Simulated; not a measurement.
## Two runs on SnO

System: SnO (4 atoms in the cell).
Method of the first run: DFT LDA, scalar-relativistic, plane waves, PAW, no spin polarisation.

The structure derives from an entry of the Crystallography Open Database. Text and figures count atoms from 1; the logs count them from 0 in places.

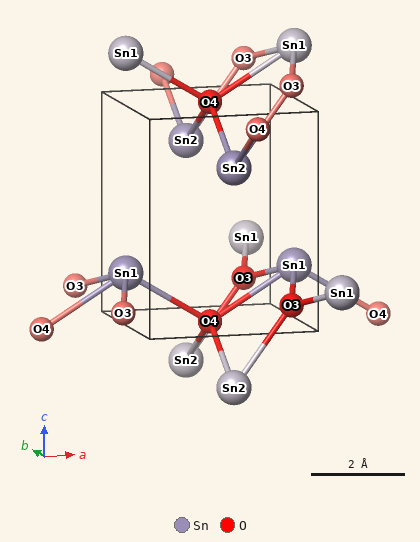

Figure 1. The input geometry (ball-and-stick view of the cell of the calculation, seen slightly off an axis; neighbours outside the cell are drawn fainter; atoms are numbered from 1 in the order of the input).

### Input, the first run
```yaml
crystal:
  lattice:
    - [3.802, 0.0, 0.0]
    - [0.0, 3.802, 0.0]
    - [0.0, 0.0, 4.836]
  atoms:
    - { symbol: Sn, position: [0.0, 0.5, 0.2385] }
    - { symbol: Sn, position: [0.5, 0.0, 0.7615] }
    - { symbol: O, position: [-0.1578116781, 0.0, 0.1240694789] }
    - { symbol: O, position: [0.5, 0.5, 0.0] }
basis:
  ecutwfc: 350.0
kpoints:
  mp_grid: { grid: [6, 6, 4] }
hamiltonian:
  xc: lda
scf:
  occupations: { method: gaussian, width: 0.03 }
output:
  forces: true
  stress: true
  eigenvalues: true
```

Launched with:
```bash
dft run input.yaml --threads 1 --pin off --max-ram 2560MiB --backend cpu --events-out ev --progress --plain --runs-dir out
```

Hardware: 1 thread of Intel Xeon (Granite Rapids), 32 GiB of memory available, shared host.

### Output, shortened to warnings, some set-up lines, iterations and results (the first run)
```
Warning: basis.ecutwfc = 350 eV is below the records' recommended 420 eV, and the density's cutoff is lower with it unless basis.ecutrho_ratio is high enough to keep the records' density cutoff: compare with a run at a higher cutoff
Basis set: ecut = 350 eV, 1027 PW (Γ)
Symmetry: 2 space group operations
k-points: 56 of 144 (time reversal used)
Initial density: superposition of atomic densities (neutral atoms: chi_scale 0, normalization atom), corrected by the library's trained network
[...]
SCF iter   1: F=—  HF=-12868.354144 eV  |F-HF|=—  |Δ(HF+E_count)|=         —  Δρ=1.76e-2  dr2=1.70e-1  ethr=1.77e-3  ⟨swp⟩=6.1  Hψ=6120  notcnv=0
SCF iter   2: F=—  HF=-12868.318230 eV  |F-HF|=—  |Δ(HF+E_count)|=   3.59e-2  Δρ=6.21e-3  dr2=2.30e-2  ethr=4.26e-4  ⟨swp⟩=2.0  Hψ=2014  notcnv=0
SCF iter   3: F=—  HF=-12868.313117 eV  |F-HF|=—  |Δ(HF+E_count)|=   5.11e-3  Δρ=1.18e-3  dr2=6.26e-4  ethr=5.76e-5  ⟨swp⟩=2.0  Hψ=2003  notcnv=0
SCF iter   4: F=—  HF=-12868.313045 eV  |F-HF|=—  |Δ(HF+E_count)|=   7.25e-5  Δρ=1.97e-4  dr2=2.57e-5  ethr=1.57e-6  ⟨swp⟩=2.9  Hψ=2598  notcnv=0
SCF iter   5: F=—  HF=-12868.313038 eV  |F-HF|=—  |Δ(HF+E_count)|=   6.89e-6  Δρ=5.08e-5  dr2=2.29e-6  ethr=6.43e-8  ⟨swp⟩=2.0  Hψ=2442  notcnv=0
SCF iter   6: F=—  HF=-12868.313038 eV  |F-HF|=—  |Δ(HF+E_count)|=   4.10e-8  Δρ=1.29e-5  dr2=1.47e-7  ethr=5.72e-9  ⟨swp⟩=2.1  Hψ=2051  notcnv=0
SCF iter   7: F=-12868.313038 eV  HF=-12868.313038 eV  |F-HF|=4.43e-9  |Δ(HF+E_count)|=  8.73e-11  Δρ=2.86e-6  dr2=6.54e-9  ethr=2.50e-10  ⟨swp⟩=5.4  Hψ=4869  notcnv=0
SCF 1 converged in 7 iterations: F = -12868.313038 eV  dr2 = 6.54e-9
SCF converged after 7 iterations
Free energy (F): -12868.313038 eV
Harris-Foulkes:  -12868.313038 eV  (|F-HF|=4.43e-9)
Internal energy: -12868.312717 eV  (E = F + TS)
E sigma→0 (E₀):  -12868.312878 eV
Entropy (-TS):   -0.000321 eV (-0.080 meV/atom)
Fermi energy:    9.743494 eV
--- Per-component energies (eV) ---
  E_band       = -194.824850
  E_kinetic    = 727.600439
  E_local      = -2672.964754  (includes V_loc(G=0)·N_el)
  E_nonlocal   = 43.220691
  E_hartree    = 1437.784401
  E_xc         = -903.622709
  E_vxc        = -384.474804  (∫ρ·V_xc dr)
  E_paw        = -8283.972181  (= ΣΔE_a)
  E_vpaw       = -783.783240  (= ΣTr[D̂ρ^β])
  E_aug_tail   = 0.006692  (compensation charges beyond the density's cutoff)
  E_ewald      = -3217.408934
  E_core_change = 1.043639  (= ΣΔE_core)
  E_smearing   = -0.000321  (= −TS)
  E_closure    = 0.000000  (closes the sum)
  Σ components = -12868.313038   (vs F -12868.313038, Δ=0.00e0)
--- Forces (eV/Å), atoms counted from 1 ---
  atom   1  Sn     0.14478597     0.00000000     1.57358815
  atom   2  Sn     0.51942085     0.00000000     0.49475187
  atom   3  O      1.21150834     0.00000000    -1.57715214
  atom   4  O     -1.87564788     0.00000000    -0.49123244
  max |Σ_I F_I| component: 6.73e-5 eV/Å
--- Stress (GPa, compression-positive) ---
       -3.284872       0.000000       1.662691
        0.000000       8.999968       0.000000
        1.662694       0.000000      -0.723235
  P = ⅓ Tr σ = 1.6640 GPa (16.640 kbar)
```

The second run used a changed input.

### The two runs side by side

| quantity | the first run | the second run |
| --- | --- | --- |
| outcome | converged | converged |
| free energy per atom (eV) | −3217.0783 | −3217.3159 |
| gap on the mesh (eV) | 0.00 | 0.00 |
| pressure (GPa) | 1.66 | −1.69 |
| largest force (eV/Å) | 1.989 | 1.918 |
| SCF iterations | 7 | 8 |
| irreducible k-points | 56 | 48 |
| plane waves at Γ | 1027 | 1027 |
| wall time (shared host) | 2.7 s | 2.6 s |

Which change of the input explains these differences?

The change (lines with − go, lines with + come):
```diff
-    - { symbol: O, position: [-0.1578116781, 0.0, 0.1240694789] }
+    - { symbol: O, position: [0.0, 0.0, -0.0620347395] }
```

With the same functional and potentials, the second run lies 237.6 meV per atom lower. The pressure goes from 1.66 to −1.69 GPa. The largest force goes from 1.989 to 1.918 eV/Å. The SCF takes 8 iterations against 7. The irreducible k-points go from 56 to 48.

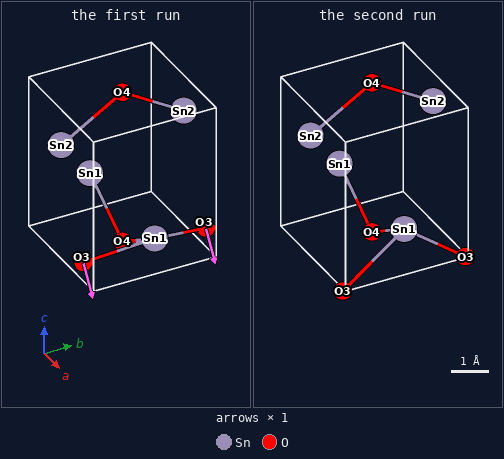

Figure 2. The two input geometries at one scale (ball-and-stick view of the cell of the calculation, seen at an oblique angle). The pink arrows on the first give the shifts of the atoms relative to the cell, at true length. The atom that moves furthest is O3 (1.08 Å). Sn stays in place. The lattice vectors keep their values. Among the contacts that change: Sn2–O3 3.054 → 2.084 Å, Sn1–O3 2.069 → 2.393 Å.

### Output, shortened to warnings, some set-up lines, iterations and results (the second run)
```
Warning: basis.ecutwfc = 350 eV is below the records' recommended 420 eV, and the density's cutoff is lower with it unless basis.ecutrho_ratio is high enough to keep the records' density cutoff: compare with a run at a higher cutoff
Basis set: ecut = 350 eV, 1027 PW (Γ)
Symmetry: 4 space group operations
k-points: 48 of 144 (time reversal used)
Initial density: superposition of atomic densities (neutral atoms: chi_scale 0, normalization atom), corrected by the library's trained network
[...]
SCF iter   1: F=—  HF=-12869.303369 eV  |F-HF|=—  |Δ(HF+E_count)|=         —  Δρ=1.70e-2  dr2=1.54e-1  ethr=1.77e-3  ⟨swp⟩=6.1  Hψ=5190  notcnv=0
SCF iter   2: F=—  HF=-12869.312564 eV  |F-HF|=—  |Δ(HF+E_count)|=   9.20e-3  Δρ=1.87e-2  dr2=1.84e-1  ethr=3.86e-4  ⟨swp⟩=2.9  Hψ=2775  notcnv=0
SCF iter   3: F=—  HF=-12869.263728 eV  |F-HF|=—  |Δ(HF+E_count)|=   4.88e-2  Δρ=2.14e-3  dr2=1.50e-3  ethr=3.86e-4  ⟨swp⟩=2.0  Hψ=1777  notcnv=0
SCF iter   4: F=—  HF=-12869.263714 eV  |F-HF|=—  |Δ(HF+E_count)|=   1.46e-5  Δρ=9.52e-4  dr2=5.31e-4  ethr=3.74e-6  ⟨swp⟩=2.2  Hψ=1832  notcnv=0
SCF iter   5: F=—  HF=-12869.263611 eV  |F-HF|=—  |Δ(HF+E_count)|=   1.03e-4  Δρ=1.64e-4  dr2=2.13e-5  ethr=1.33e-6  ⟨swp⟩=2.0  Hψ=1496  notcnv=0
SCF iter   6: F=—  HF=-12869.263608 eV  |F-HF|=—  |Δ(HF+E_count)|=   2.91e-6  Δρ=7.32e-5  dr2=2.75e-6  ethr=5.33e-8  ⟨swp⟩=2.0  Hψ=1600  notcnv=0
SCF iter   7: F=—  HF=-12869.263608 eV  |F-HF|=—  |Δ(HF+E_count)|=   4.72e-7  Δρ=2.02e-5  dr2=2.91e-7  ethr=6.87e-9  ⟨swp⟩=2.3  Hψ=1742  notcnv=0
SCF iter   8: F=-12869.263608 eV  HF=-12869.263608 eV  |F-HF|=8.00e-10  |Δ(HF+E_count)|=   2.13e-8  Δρ=4.32e-6  dr2=1.75e-8  ethr=2.50e-10  ⟨swp⟩=5.9  Hψ=5015  notcnv=0
SCF 1 converged in 8 iterations: F = -12869.263608 eV  dr2 = 1.75e-8
SCF converged after 8 iterations
Free energy (F): -12869.263608 eV
Harris-Foulkes:  -12869.263608 eV  (|F-HF|=8.00e-10)
Internal energy: -12869.263344 eV  (E = F + TS)
E sigma→0 (E₀):  -12869.263476 eV
Entropy (-TS):   -0.000264 eV (-0.066 meV/atom)
Fermi energy:    9.550359 eV
--- Per-component energies (eV) ---
  E_band       = -195.914676
  E_kinetic    = 726.423655
  E_local      = -2671.061289  (includes V_loc(G=0)·N_el)
  E_nonlocal   = 42.894223
  E_hartree    = 1436.796987
  E_xc         = -903.446326
  E_vxc        = -384.250128  (∫ρ·V_xc dr)
  E_paw        = -8283.808549  (= ΣΔE_a)
  E_vpaw       = -783.518355  (= ΣTr[D̂ρ^β])
  E_aug_tail   = 0.006827  (compensation charges beyond the density's cutoff)
  E_ewald      = -3218.112512
  E_core_change = 1.043639  (= ΣΔE_core)
  E_smearing   = -0.000264  (= −TS)
  E_closure    = 0.000000  (closes the sum)
  Σ components = -12869.263608   (vs F -12869.263608, Δ=0.00e0)
--- Forces (eV/Å), atoms counted from 1 ---
  atom   1  Sn     0.00000000     0.00000000    -0.78339401
  atom   2  Sn     0.00000000     0.00000000    -1.11672275
  atom   3  O      0.00000000     0.00000000     1.91849408
  atom   4  O      0.00000000     0.00000000    -0.01836230
  max |Σ_I F_I| component: 1.50e-5 eV/Å
--- Stress (GPa, compression-positive) ---
        2.981406       0.000000       0.000000
        0.000000      -5.760893       0.000000
        0.000000       0.000000      -2.275658
  P = ⅓ Tr σ = -1.6850 GPa (-16.850 kbar)
```

For both runs: Warnings: the cutoff is below the recommended one.
